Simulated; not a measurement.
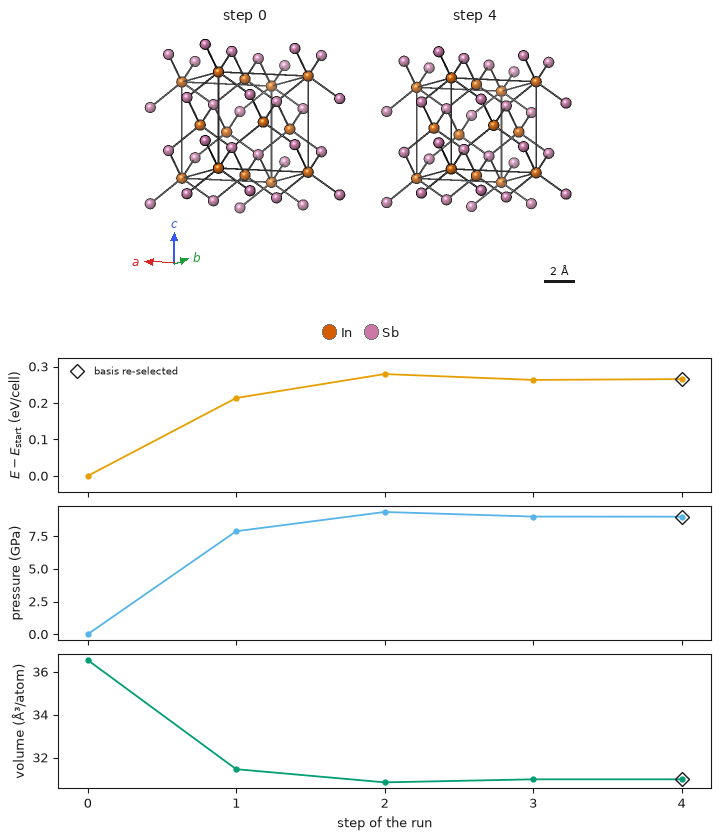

First and last geometry of a relaxation of a crystal of InSb (set up in F-43m), with the history of the run. The picture is a ball-and-stick view of the conventional cell (4 times the calculation's cell), seen from a free direction. Lengths and directions refer to the drawn axes.

Case: relaxed at 9 GPa.

Method: DFT PBE, scalar-relativistic, plane waves, PAW.

Input file:
```yaml
crystal:
  lattice:
    - [0.0, 3.318574083, 3.318574083]
    - [3.318574083, 0.0, 3.318574083]
    - [3.318574083, 3.318574083, 0.0]
  atoms:
    - { symbol: In, position: [0.0, 0.0, 0.0] }
    - { symbol: Sb, position: [0.75, 0.75, 0.75] }
basis:
  ecutwfc: 420
kpoints:
  mp_grid: { grid: [12, 12, 12] }
hamiltonian:
  xc: pbe
scf:
  occupations: { method: fermi_dirac, width: 0.15 }
output:
  forces: true
  stress: true
  eigenvalues: true
relax:
  adjacent_minimum: "off"
  f_tol: 0.001
  max_steps: 60
  cell: { stress_tol: 0.02, p_target: 9.0 }
```

Command:
```bash
dft run input.yaml --threads 1 --pin off --max-ram 3072MiB --backend cpu --events-out ev --progress --plain --runs-dir out
```

Question: Did the run converge, and what did it change?

Answer: It converged. After 3 accepted moves (4 points after the start) the energy has risen by 0.266 eV per cell of the calculation. With the target pressure of 9 GPa, the enthalpy E + pV changes by −0.359 eV per cell of the calculation. All forces vanish by symmetry, so only the cell relaxes. Pressure: 0.00 GPa at the start and 8.98 GPa at the end. At 1 point the geometry stayed and the basis and grid were re-selected for the new cell (energy shift of 2.3 meV per cell of the calculation at most each time). No atom moves by more than 0.005 Å relative to the cell. Cell: a = b = c 6.637 → 6.282 Å (−5.4 %). Volume −15.2 %. Some distances before and after: In1–Sb2 2.874 → 2.720 Å. The space group stays F-43m (No. 216).

Timing: the PBE cell relaxation behind this (2 atoms in its input) took 1.7 min (wall time) on one thread of AMD EPYC (Zen 3), with a peak memory of 0.46 GiB. The host was shared, so the time is rough. The program was a development build.
